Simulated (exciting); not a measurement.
## A series of single points on Gd

System: Gd (1 atom in the cell).
Method: Kohn-Sham DFT of a periodic cell, PBEsol, all-electron LAPW+lo, shipped species files, spin-polarised (exciting sodium).

The 7 runs differ only in the geometry, by an even scaling of the cell at fixed fractional positions. The structure derives from an entry of the Crystallography Open Database.

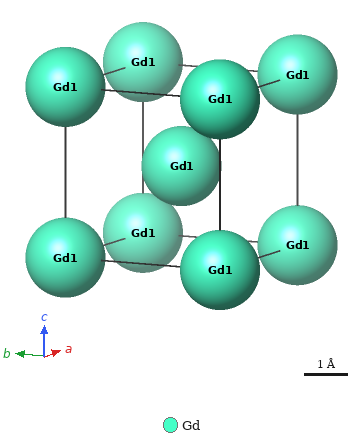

Figure 1. The structure of run 4 (spheres-only view of the cell 2 times as large as that of the calculation, set on its symmetry axes, seen at an oblique angle; atoms are numbered from 1 in the order of the input).

### Input of run 4
```
<input>
  <title>Gd</title>
  <structure speciespath="./" tshift="false">
    <crystal scale="1">
      <basevect>-3.826695402367 3.826695402367 3.826695402367</basevect>
      <basevect>3.826695402367 -3.826695402367 3.826695402367</basevect>
      <basevect>3.826695402367 3.826695402367 -3.826695402367</basevect>
    </crystal>
    <species speciesfile="Gd.xml" rmt="2.3">
      <atom coord="0.000000000000 0.000000000000 0.000000000000" bfcmt="0 0 -8"/>
    </species>
  </structure>
  <groundstate do="fromscratch" ngridk="9 9 9" rgkmax="9.5" gmaxvr="14" lmaxapw="10" lmaxmat="10" lmaxvr="8" xctype="GGA_PBE_SOL" stype="Fermi Dirac" swidth="0.00183747" nempty="22" ValenceRelativity="iora*" epsengy="1e-05" epspot="1e-05" maxscl="90" tforce="true" outputlevel="normal">
    <spin reducebf="0.5"/>
  </groundstate>
</input>
```

Command:
```bash
OMP_NUM_THREADS=1 exciting_smp
```

Lattice vectors (Å) and fractional positions of run 4:
```
  -2.025000    2.025000    2.025000
   2.025000   -2.025000    2.025000
   2.025000    2.025000   -2.025000
Gd  0.000000  0.000000  0.000000
```

Run 3 has the same physical settings and fractional positions; its lattice vectors (Å) are:
```
  -2.011409    2.011409    2.011409
   2.011409   -2.011409    2.011409
   2.011409    2.011409   -2.011409
```

### Results, with one run withheld

```csv
run,volume per atom (Å³),"free energy per atom, from the lowest run given (meV)"
1,31.222,0.00
2,31.886,4.23
3,32.551,?
4,33.215,20.90
5,33.879,32.53
6,34.544,46.39
7,35.208,61.78
```

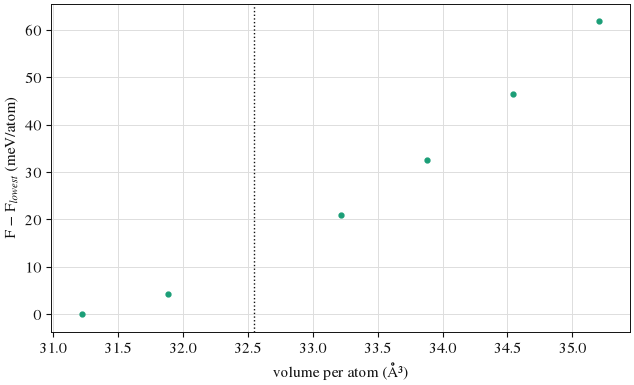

Figure 2. Free energy per atom of the runs given; the dotted line marks run 3.

Estimate the energy of run 3 from the others.

A cubic polynomial in V^(−2/3) (the Birch–Murnaghan form), fitted to the 6 runs given, misses them by at most 0.08 meV per atom. With x = V^(−2/3) − 0.09666 Å⁻², it reads F = 21.843 − 8472.9 x + 7.6936e+05 x² + 2.1191e+06 x³ (meV per atom). At run 3 it gives 11.31 meV per atom, and the run itself gives 11.32. The fit has no minimum inside this range.

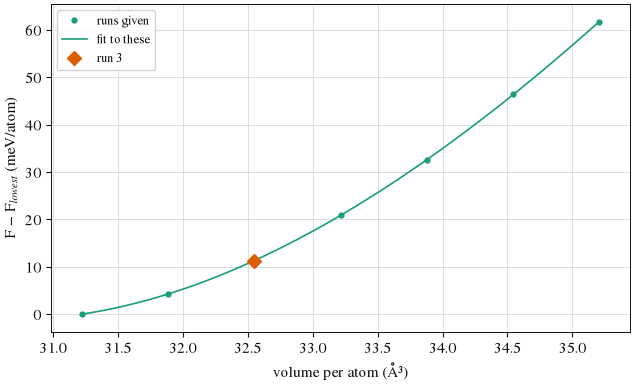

Figure 3. The fit and the withheld run.

### Some lines of the output (run 3)
```
[...]
 Total energy                               :    -11276.71388027
 DOS at Fermi energy (states/Ha/cell)       :        57.42102030
 Absolute change in total energy   (target) :  0.180975E-04  ( 0.100000E-04)
 Total energy                               :    -11276.71389250
 DOS at Fermi energy (states/Ha/cell)       :        57.42107349
 Absolute change in total energy   (target) :  0.122295E-04  ( 0.100000E-04)
 Total energy                               :    -11276.71388693
 DOS at Fermi energy (states/Ha/cell)       :        57.42105287
 Absolute change in total energy   (target) :  0.556088E-05  ( 0.100000E-04)
 Total energy                               :    -11276.71388902
 DOS at Fermi energy (states/Ha/cell)       :        57.42106224
 Absolute change in total energy   (target) :  0.208651E-05  ( 0.100000E-04)
 Total energy                               :    -11276.71388636
 DOS at Fermi energy (states/Ha/cell)       :        57.42104433
```

Notes: Points of doubt noted for this run: forces with spin.

Wall time of the runs: PBEsol equation of state (6 runs), 89 s to 2.1 min each; PBEsol single point, 2 min. They ran on one thread of Intel Xeon Platinum 8488C (Sapphire Rapids). Each time covers all that its run computed. The hosts were shared with other jobs, which can slow a run.
